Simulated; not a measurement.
**A series of single points on InAgSe₂**

System: InAgSe₂ (8 atoms in the cell).
Method: Kohn-Sham DFT of a periodic cell, PBE, built-in PAW, no spin polarisation.

The 6 runs differ only in the geometry, by an even scaling of the cell at fixed fractional positions. The structure derives from an entry of the Crystallography Open Database.

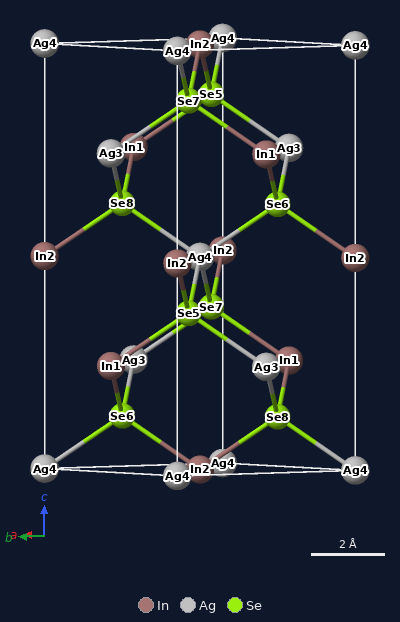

Figure 1. The structure of run 4 (ball-and-stick view of the cell 2 times as large as that of the calculation, set on its symmetry axes, seen at an oblique angle; atoms are numbered from 1 in the order of the input).

### Input of run 4
```yaml
crystal:
  lattice:
    - [-3.045, 3.045, 5.835]
    - [3.045, -3.045, 5.835]
    - [3.045, 3.045, -5.835]
  atoms:
    - { symbol: In, position: [0.25, 0.75, 0.5] }
    - { symbol: In, position: [0.5, 0.5, 0.0] }
    - { symbol: Ag, position: [0.75, 0.25, 0.5] }
    - { symbol: Ag, position: [0.0, 0.0, 0.0] }
    - { symbol: Se, position: [0.125, 0.625, 0.0] }
    - { symbol: Se, position: [0.875, 0.875, 0.5] }
    - { symbol: Se, position: [0.625, 0.125, 0.0] }
    - { symbol: Se, position: [0.375, 0.375, 0.5] }
hamiltonian:
  xc: pbe
  pseudopotentials: { kind: paw }
kpoints:
  mp_grid: { grid: [6, 6, 6] }
scf:
  occupations: { method: fermi_dirac, width: 0.05 }
output:
  forces: true
  stress: true
  eigenvalues: true
  write_density: true
  write_potential: true
  elf: true
  volumetric_format: npy
```

Command:
```bash
dft run input.yaml --threads 4 --pin off --max-ram 10240MiB --backend cpu --events-out ev --progress --plain --runs-dir out
```

Run 5 differs from it as follows:
```diff
-    - [-3.045, 3.045, 5.835]
-    - [3.045, -3.045, 5.835]
-    - [3.045, 3.045, -5.835]
+    - [-3.0651661506, 3.0651661506, 5.8736435103]
+    - [3.0651661506, -3.0651661506, 5.8736435103]
+    - [3.0651661506, 3.0651661506, -5.8736435103]
```

### Results, with one run withheld

| run | volume per atom (Å³) | free energy per atom, from the lowest run given (meV) | pressure (GPa) | gap on the mesh (eV) |
| --- | --- | --- | --- | --- |
| 1 | 25.428 | 73.42 | 8.05 | 0.05 |
| 2 | 25.969 | 49.12 | 6.37 | 0.00 |
| 3 | 26.510 | 30.16 | 4.88 | 0.00 |
| 4 | 27.051 | 15.98 | 3.54 | 0.00 |
| 5 | 27.592 | ? | ? | ? |
| 6 | 28.133 | 0.00 | 1.27 | 0.00 |

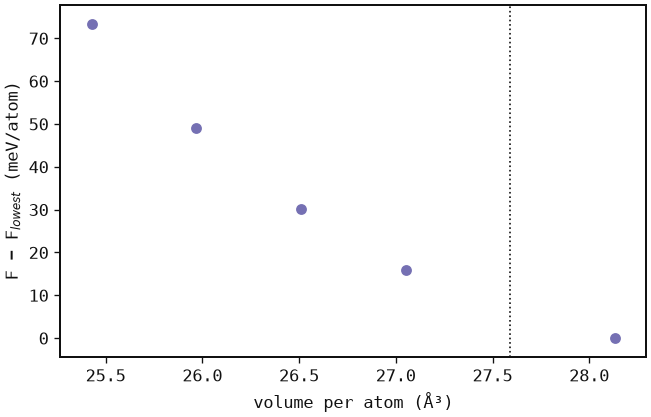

Figure 2. Free energy per atom of the runs given; the dotted line marks run 5.

What should run 5 give?

A cubic polynomial in V^(−2/3) (the Birch–Murnaghan form), fitted to the 5 runs given, misses them by under 0.01 meV per atom. With x = V^(−2/3) − 0.11225 Å⁻², it reads F = 27.772 + 10364 x + 8.9716e+05 x² + 3.2731e+06 x³ (meV per atom). At run 5 it gives 6.08 meV per atom, and the run itself gives 6.08. The slope of the fit gives a pressure −dF/dV of 2.35 GPa there, and the run prints 2.35 GPa. The fit has no minimum inside this range. The gap on the mesh lies between 0.00 eV (run 2) and 0.05 eV (run 1); run 5 has 0.00 eV. These are gaps of this functional on this mesh, which can miss the band edges; they aren't the measured gap.

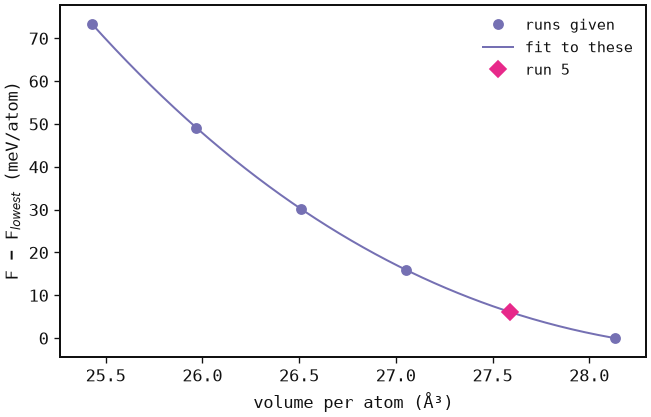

Figure 3. The fit and the withheld run.

### Output, shortened to warnings, some set-up lines, iterations and results (run 5)
```
Basis set: ecut = 420 eV, 4307 PW (Γ), exchange–correlation on 100×100×100 points (8 copies of the dense FFT grid, shifted against one another)
Symmetry: 8 space group operations
k-points: 30 of 216 (time reversal used)
Initial density: superposition of atomic densities (neutral atoms: chi_scale 0, normalization atom), corrected by the library's trained network
[...]
SCF iter   1: F=—  HF=-48256.420142 eV  |F-HF|=—  |Δ(HF+E_count)|=         —  Δρ=7.20e-4  dr2=1.66e-3  ethr=1.77e-3  ⟨swp⟩=6.0  Hψ=7982  notcnv=0  defer=5
SCF iter   2: F=—  HF=-48256.422816 eV  |F-HF|=—  |Δ(HF+E_count)|=   2.67e-3  Δρ=4.12e-4  dr2=3.28e-4  ethr=1.30e-6  ⟨swp⟩=3.2  Hψ=4732  notcnv=0  defer=67
SCF iter   3: F=—  HF=-48256.423028 eV  |F-HF|=—  |Δ(HF+E_count)|=   2.12e-4  Δρ=1.71e-4  dr2=6.63e-5  ethr=2.57e-7  ⟨swp⟩=2.0  Hψ=3985  notcnv=0  defer=67
SCF iter   4: F=—  HF=-48256.423039 eV  |F-HF|=—  |Δ(HF+E_count)|=   1.07e-5  Δρ=5.50e-5  dr2=7.13e-6  ethr=5.18e-8  ⟨swp⟩=2.0  Hψ=2817  notcnv=0  defer=67
SCF iter   5: F=—  HF=-48256.423054 eV  |F-HF|=—  |Δ(HF+E_count)|=   1.50e-5  Δρ=2.36e-5  dr2=1.74e-6  ethr=5.57e-9  ⟨swp⟩=2.0  Hψ=2905  notcnv=0  defer=67
SCF iter   6: F=-48256.423058 eV  HF=-48256.423058 eV  |F-HF|=9.11e-8  |Δ(HF+E_count)|=   4.37e-6  Δρ=5.63e-6  dr2=9.91e-8  ethr=7.81e-11  ⟨swp⟩=11.0  Hψ=16714  notcnv=0
SCF 1 converged in 6 iterations: F = -48256.423058 eV  dr2 = 9.91e-8
SCF converged after 6 iterations
Free energy (F): -48256.423058 eV
Harris-Foulkes:  -48256.423058 eV  (|F-HF|=9.11e-8)
Internal energy: -48256.421452 eV  (E = F + TS)
E sigma→0 (E₀):  -48256.422255 eV
Entropy (-TS):   -0.001606 eV (-0.201 meV/atom)
Fermi energy:    7.742310 eV
--- Per-component energies (eV) ---
  E_band       = -2455.563685
  E_kinetic    = 2016.326860
  E_local      = -19761.693172  (includes V_loc(G=0)·N_el)
  E_nonlocal   = -1483.338382
  E_hartree    = 9196.938031
  E_xc         = -1214.961103
  E_vxc        = -1058.211109  (∫ρ·V_xc dr)
  E_paw        = -23764.898796  (= ΣΔE_a)
  E_vpaw       = -562.551787  (= ΣTr[D̂ρ^β])
  E_aug_tail   = -0.001676  (compensation charges beyond the density's cutoff)
  E_ewald      = -13244.793214
  E_smearing   = -0.001606  (= −TS)
  E_closure    = 0.000000  (closes the sum)
  Σ components = -48256.423058   (vs F -48256.423058, Δ=0.00e0)
--- Forces (eV/Å), atoms counted from 1 ---
  atom   1  In     0.00000000     0.00000000    -0.00000000
  atom   2  In    -0.00000000     0.00000000    -0.00000000
  atom   3  Ag     0.00000000     0.00000000    -0.00000000
  atom   4  Ag     0.00000000     0.00000000    -0.00000000
  atom   5  Se    -0.00000000     0.09213841     0.00000000
  atom   6  Se    -0.09213841     0.00000000     0.00000000
  atom   7  Se    -0.00000000    -0.09213841     0.00000000
  atom   8  Se     0.09213841     0.00000000     0.00000000
  max |Σ_I F_I| component: 5.55e-17 eV/Å
--- Stress (GPa, compression-positive) ---
        2.259979       0.000000      -0.000000
        0.000000       2.259979       0.000000
       -0.000000       0.000000       2.515230
  P = ⅓ Tr σ = 2.3451 GPa (23.451 kbar)
```

Timing: 6 timed runs behind this (PBE single point; inputs of 8 atoms) needed 28 to 31 s of wall time each (median 28 s), on 4 threads of Arm Neoverse N1. The hosts were shared with other jobs. The program was a development build.
